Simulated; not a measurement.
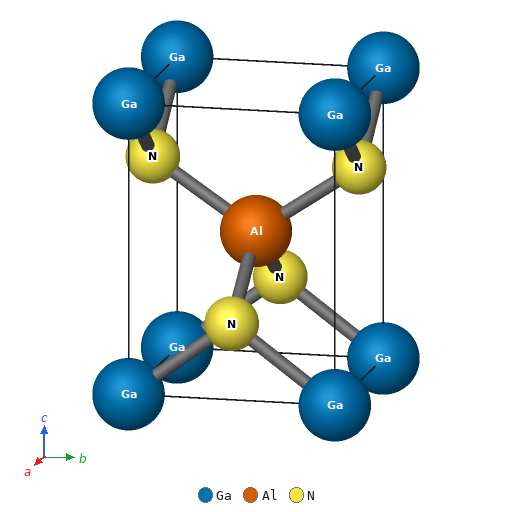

System: AlGaN₂, space group P-4m2 (No. 115). The picture shows the conventional cell.

Starting cell:
```yaml
crystal:
  lattice:
    - [3.14088, 0.00000, 0.00000]
    - [0.00000, 3.14088, 0.00000]
    - [0.00000, 0.00000, 4.42384]
  atoms:
    - { symbol: Ga, position: [0.00000, 0.00000, 0.00000] }
    - { symbol: Al, position: [0.50000, 0.50000, 0.50000] }
    - { symbol: N, position: [0.00000, 0.50000, 0.26174] }
    - { symbol: N, position: [0.50000, 0.00000, 0.73826] }
```

How it was computed, with an electronic-structure code: plane-wave DFT, no spin polarisation; energies at scaled volumes of the given cell, shape and fractions fixed, counted from the fit's minimum, third-order Birch-Murnaghan fit. Level: LDA.

k mesh 9×9×6; occupations Fermi–Dirac; smearing width 0.05 eV; potentials built-in PAW; wave cutoff 420 eV; density cutoff 1680 eV.

What does the calculation give for the energy against volume? The volume takes the values 10.26, 10.47, 10.69, 10.91, 11.13, 11.35, 11.56 Å³/atom.

A third-order Birch–Murnaghan fit gives V0 = 10.64 Å³/atom, B0 = 206 GPa and B′ = 4.1. The energy is 9.33 meV/atom at volume 10.26 Å³/atom and 45.15 meV/atom at 11.56 Å³/atom; the lowest computed point is at volume 10.69 Å³/atom (0.17 meV/atom).

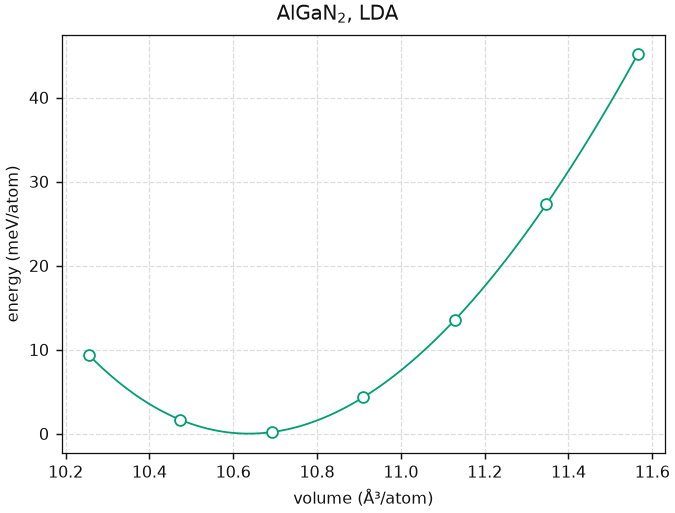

Limits of the calculation: the atomic fractions, and in a volume scan the shape, are frozen while scaling, which makes layered, chain and framework solids too stiff.

Cost: the LDA equation of state behind this (4 atoms in its input) took 20 s on 2 threads of Arm Neoverse V1. The host was shared, and the program was a development build.
